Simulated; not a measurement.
**Two runs on SnS2**

System: SnS2 (P6₃mc, 6 atoms in the cell).
Method of the first run: Kohn-Sham DFT of a periodic cell, PBE, built-in PAW, no spin polarisation.

The structure derives from a Materials Project entry. Text and figures count atoms from 1; the logs count them from 0 in places.

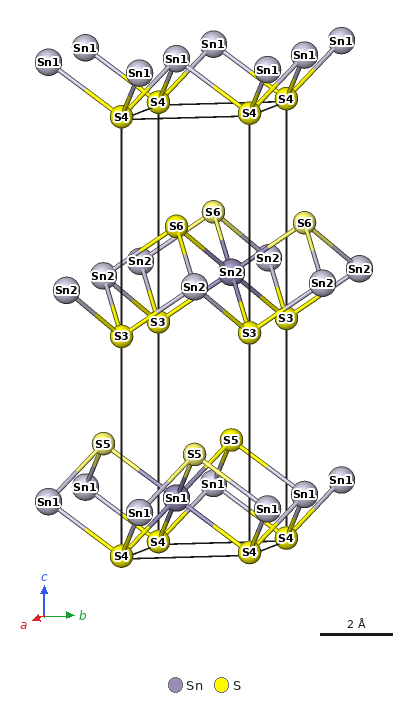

Fig. 1: The input geometry (ball-and-stick view of the cell of the calculation, seen slightly off an axis; neighbours outside the cell are drawn fainter; atoms are numbered from 1 in the order of the input). Near neighbours in the crystal (not all of them lie inside the picture): Sn has 6 S at 2.58 Å; S has 3 Sn at 2.58 Å.

**Input, the first run**
```yaml
crystal:
  lattice:
    - [3.6758468805, 0.0, 0.0]
    - [-1.8379234402, 3.1833767789, 0.0]
    - [0.0, 0.0, 12.33894862]
  atoms:
    - { symbol: Sn, position: [0.6666666667, 0.3333333333, 0.12501007] }
    - { symbol: Sn, position: [0.3333333333, 0.6666666667, 0.62501007] }
    - { symbol: S, position: [0.0, 0.0, 0.50658781] }
    - { symbol: S, position: [0.0, 0.0, 0.00658781] }
    - { symbol: S, position: [0.3333333333, 0.6666666667, 0.24340412] }
    - { symbol: S, position: [0.6666666667, 0.3333333333, 0.74340412] }
hamiltonian:
  xc: pbe
  pseudopotentials: { kind: paw }
kpoints:
  mp_grid: { grid: [8, 8, 3] }
scf:
  occupations: { method: gaussian, width: 0.05 }
output:
  forces: true
  stress: true
  eigenvalues: true
```

Launched with:
```bash
dft run input.yaml --threads 2 --pin off --max-ram 5632MiB --backend cpu --events-out ev --progress --plain --runs-dir out
```

Hardware: 2 threads of Arm Neoverse V2, 24 GiB of memory available, shared host.

**Output, shortened to warnings, some set-up lines, iterations and results (the first run)**
```
Basis set: ecut = 420 eV, 2837 PW (Γ), exchange–correlation on 50×50×180 points (8 copies of the dense FFT grid, shifted against one another)
Symmetry: 12 space group operations
k-points: 20 of 192 (time reversal used)
Initial density: superposition of atomic densities (neutral atoms: chi_scale 0, normalization atom), corrected by the library's trained network
[...]
SCF iter   1: F=—  HF=-15658.911790 eV  |F-HF|=—  |Δ(HF+E_count)|=         —  Δρ=1.16e-3  dr2=1.03e-3  ethr=1.77e-3  ⟨swp⟩=6.8  Hψ=2965  notcnv=0
SCF iter   2: F=—  HF=-15658.911070 eV  |F-HF|=—  |Δ(HF+E_count)|=   7.20e-4  Δρ=6.42e-4  dr2=4.35e-4  ethr=1.99e-6  ⟨swp⟩=2.2  Hψ=1330  notcnv=0
SCF iter   3: F=—  HF=-15658.911309 eV  |F-HF|=—  |Δ(HF+E_count)|=   2.39e-4  Δρ=2.90e-4  dr2=7.20e-5  ethr=8.36e-7  ⟨swp⟩=2.0  Hψ=1122  notcnv=0
SCF iter   4: F=—  HF=-15658.911289 eV  |F-HF|=—  |Δ(HF+E_count)|=   2.00e-5  Δρ=1.23e-4  dr2=1.67e-5  ethr=1.38e-7  ⟨swp⟩=2.5  Hψ=1166  notcnv=0
SCF iter   5: F=—  HF=-15658.911281 eV  |F-HF|=—  |Δ(HF+E_count)|=   7.77e-6  Δρ=1.40e-5  dr2=4.97e-7  ethr=3.20e-8  ⟨swp⟩=2.0  Hψ=1122  notcnv=0
SCF iter   6: F=-15658.911282 eV  HF=-15658.911281 eV  |F-HF|=1.49e-8  |Δ(HF+E_count)|=   1.32e-8  Δρ=4.46e-6  dr2=2.67e-8  ethr=1.92e-10  ⟨swp⟩=8.9  Hψ=2963  notcnv=0
SCF 1 converged in 6 iterations: F = -15658.911282 eV  dr2 = 2.67e-8
SCF converged after 6 iterations
Free energy (F): -15658.911282 eV
Harris-Foulkes:  -15658.911281 eV  (|F-HF|=1.49e-8)
Internal energy: -15658.911282 eV  (E = F + TS)
E sigma→0 (E₀):  -15658.911282 eV
Fermi energy:    6.308002 eV
--- Per-component energies (eV) ---
  E_band       = -277.092932
  E_kinetic    = 801.194344
  E_local      = -3505.431528  (includes V_loc(G=0)·N_el)
  E_nonlocal   = 54.010130
  E_hartree    = 1830.342129
  E_xc         = -1149.342879
  E_vxc        = -537.387726  (∫ρ·V_xc dr)
  E_paw        = -10686.670218  (= ΣΔE_a)
  E_vpaw       = -750.162326  (= ΣTr[D̂ρ^β])
  E_aug_tail   = 0.000006  (compensation charges beyond the density's cutoff)
  E_ewald      = -3003.013266
  E_smearing   = -0.000000  (= −TS)
  E_closure    = 0.000000  (closes the sum)
  Σ components = -15658.911282   (vs F -15658.911282, Δ=0.00e0)
--- Forces (eV/Å), atoms counted from 1 ---
  atom   1  Sn    -0.00000000    -0.00000000     0.00133872
  atom   2  Sn     0.00000000     0.00000000     0.00133872
  atom   3  S      0.00000000    -0.00000000    -0.23219007
  atom   4  S      0.00000000     0.00000000    -0.23219007
  atom   5  S     -0.00000000    -0.00000000     0.23086191
  atom   6  S      0.00000000     0.00000000     0.23086191
  max |Σ_I F_I| component: 2.11e-5 eV/Å
--- Stress (GPa, compression-positive) ---
        2.087143       0.000000      -0.000000
        0.000000       2.087143      -0.000000
        0.000000      -0.000000       2.409932
  P = ⅓ Tr σ = 2.1947 GPa (21.947 kbar)
```

The second run used a changed input.

**The two runs side by side**

```tsv
quantity	the first run	the second run
outcome	converged	converged
free energy per atom (eV)	−2609.8185	−2614.9820
gap on the mesh (eV)	1.41	1.52
pressure (GPa)	2.19	4.04
largest force (eV/Å)	0.232	0.291
SCF iterations	6	7
irreducible k-points	20	20
plane waves at Γ	2837	2837
wall time (shared host)	3.7 s	4 s
```

Which change of the input explains these differences?

The change (lines with − go, lines with + come):
```diff
-  xc: pbe
+  xc: rpbe
```

The total energies belong to different methods, so their difference says nothing on which is more stable or more accurate. The gap on the mesh goes from 1.41 to 1.52 eV. The pressure goes from 2.19 to 4.04 GPa. The largest force goes from 0.232 to 0.291 eV/Å. The functional changes from PBE to RPBE. Along LDA, PBEsol, PBE and RPBE the binding weakens and the preferred volume grows, so the same cell is under more pressure with the later ones. The SCF takes 7 iterations against 6.

**Output, shortened to warnings, some set-up lines, iterations and results (the second run)**
```
Basis set: ecut = 420 eV, 2837 PW (Γ), exchange–correlation on 50×50×180 points (8 copies of the dense FFT grid, shifted against one another)
Symmetry: 12 space group operations
k-points: 20 of 192 (time reversal used)
Initial density: superposition of atomic densities (neutral atoms: chi_scale 0, normalization atom), corrected by the library's trained network
[...]
SCF iter   1: F=—  HF=-15689.891454 eV  |F-HF|=—  |Δ(HF+E_count)|=         —  Δρ=3.19e-3  dr2=8.30e-3  ethr=1.77e-3  ⟨swp⟩=6.8  Hψ=2969  notcnv=0
SCF iter   2: F=—  HF=-15689.891275 eV  |F-HF|=—  |Δ(HF+E_count)|=   1.78e-4  Δρ=1.58e-3  dr2=2.59e-3  ethr=1.60e-5  ⟨swp⟩=2.0  Hψ=1309  notcnv=0
SCF iter   3: F=—  HF=-15689.892094 eV  |F-HF|=—  |Δ(HF+E_count)|=   8.19e-4  Δρ=4.78e-4  dr2=2.35e-4  ethr=4.97e-6  ⟨swp⟩=2.5  Hψ=1046  notcnv=0
SCF iter   4: F=—  HF=-15689.892134 eV  |F-HF|=—  |Δ(HF+E_count)|=   3.96e-5  Δρ=1.25e-4  dr2=2.90e-5  ethr=4.51e-7  ⟨swp⟩=2.0  Hψ=1046  notcnv=0
SCF iter   5: F=—  HF=-15689.892148 eV  |F-HF|=—  |Δ(HF+E_count)|=   1.45e-5  Δρ=3.28e-5  dr2=4.09e-6  ethr=5.59e-8  ⟨swp⟩=3.0  Hψ=1122  notcnv=0
SCF iter   6: F=—  HF=-15689.892154 eV  |F-HF|=—  |Δ(HF+E_count)|=   6.12e-6  Δρ=1.88e-5  dr2=5.34e-7  ethr=7.86e-9  ⟨swp⟩=2.3  Hψ=1034  notcnv=0
SCF iter   7: F=-15689.892155 eV  HF=-15689.892155 eV  |F-HF|=4.37e-8  |Δ(HF+E_count)|=   4.02e-7  Δρ=5.26e-6  dr2=5.38e-8  ethr=1.92e-10  ⟨swp⟩=9.4  Hψ=3064  notcnv=0
SCF 1 converged in 7 iterations: F = -15689.892155 eV  dr2 = 5.38e-8
SCF converged after 7 iterations
Free energy (F): -15689.892155 eV
Harris-Foulkes:  -15689.892155 eV  (|F-HF|=4.37e-8)
Internal energy: -15689.892155 eV  (E = F + TS)
E sigma→0 (E₀):  -15689.892155 eV
Fermi energy:    6.447124 eV
--- Per-component energies (eV) ---
  E_band       = -272.351029
  E_kinetic    = 800.662527
  E_local      = -3502.804004  (includes V_loc(G=0)·N_el)
  E_nonlocal   = 51.018821
  E_hartree    = 1832.087026
  E_xc         = -1151.427631
  E_vxc        = -535.674654  (∫ρ·V_xc dr)
  E_paw        = -10716.321916  (= ΣΔE_a)
  E_vpaw       = -749.735393  (= ΣTr[D̂ρ^β])
  E_aug_tail   = 0.000006  (compensation charges beyond the density's cutoff)
  E_ewald      = -3003.013266
  E_core_change = -0.093718  (= ΣΔE_core)
  E_smearing   = -0.000000  (= −TS)
  E_closure    = -0.000000  (closes the sum)
  Σ components = -15689.892155   (vs F -15689.892155, Δ=0.00e0)
--- Forces (eV/Å), atoms counted from 1 ---
  atom   1  Sn    -0.00000000    -0.00000000     0.00157333
  atom   2  Sn     0.00000000     0.00000000     0.00157333
  atom   3  S     -0.00000000    -0.00000000    -0.29140455
  atom   4  S      0.00000000     0.00000000    -0.29140455
  atom   5  S     -0.00000000    -0.00000000     0.28978484
  atom   6  S      0.00000000     0.00000000     0.28978484
  max |Σ_I F_I| component: 9.27e-5 eV/Å
--- Stress (GPa, compression-positive) ---
        3.957651       0.000000      -0.000000
        0.000000       3.957651       0.000000
        0.000000      -0.000000       4.195516
  P = ⅓ Tr σ = 4.0369 GPa (40.369 kbar)
```

For the second run: Points of doubt noted for this run: forces on files of another functional.
